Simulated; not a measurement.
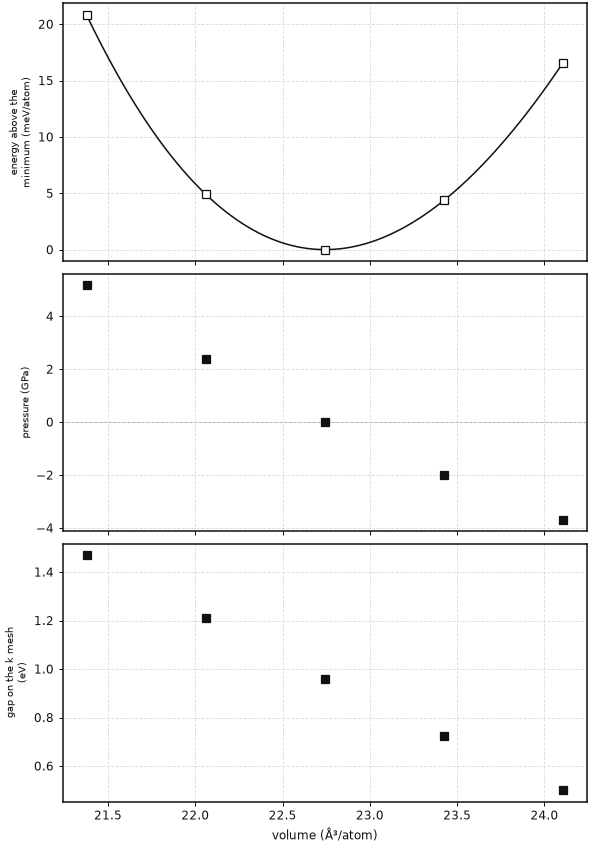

The picture above shows the energy above the minimum, pressure and gap on the k mesh against volume for GaAs, space group F-43m (No. 216).

Starting cell:
```xyz
2
Lattice="0.0000 2.8332 2.8332 2.8332 0.0000 2.8332 2.8332 2.8332 0.0000" Properties=species:S:1:pos:R:3 pbc="T T T"
Ga    0.0000    0.0000    0.0000
As    1.4166    1.4166    1.4166
```

Calculation: third-order Birch-Murnaghan fit to density functional energies at scaled volumes of the given relaxed cell, shape and atoms relaxed at each volume (as far as symmetry leaves them free); energies count from the fitted minimum; plane waves with PAW datasets, Γ-centred k mesh. Level: r2SCAN, no spin polarisation.

```
       setting     value
   wave cutoff    500 eV
        k mesh     8×8×8
   occupations  Gaussian
smearing width   0.02 eV
```

> How stiff is the solid, and where is its volume at rest?

A third-order Birch–Murnaghan fit gives V0 = 22.74 Å³/atom, B0 = 72.4 GPa and B′ = 4.6.

> What does the pressure do across the range?

It falls from 5.17 GPa at volume 21.378 Å³/atom to −3.69 GPa at 24.107 Å³/atom, and changes sign near 22.74 Å³/atom.

> What happens to the gap?

It stays open and runs from 1.469 eV at volume 21.378 Å³/atom to 0.502 eV at 24.107 Å³/atom.

Caveats: a crossing between the sampled k points may be missed.

Wall times with 2 atoms in the input, where recorded: r2SCAN single point (4 runs), 3.3 to 4.1 s each on one thread of Intel Xeon Platinum 8488C (Sapphire Rapids); r2SCAN cell relaxation, 14 s on 2 threads of Intel Xeon Platinum 8259CL (Skylake/Cascade Lake). Each time covers all that its run computed. The hosts were shared, and the program was a development build.
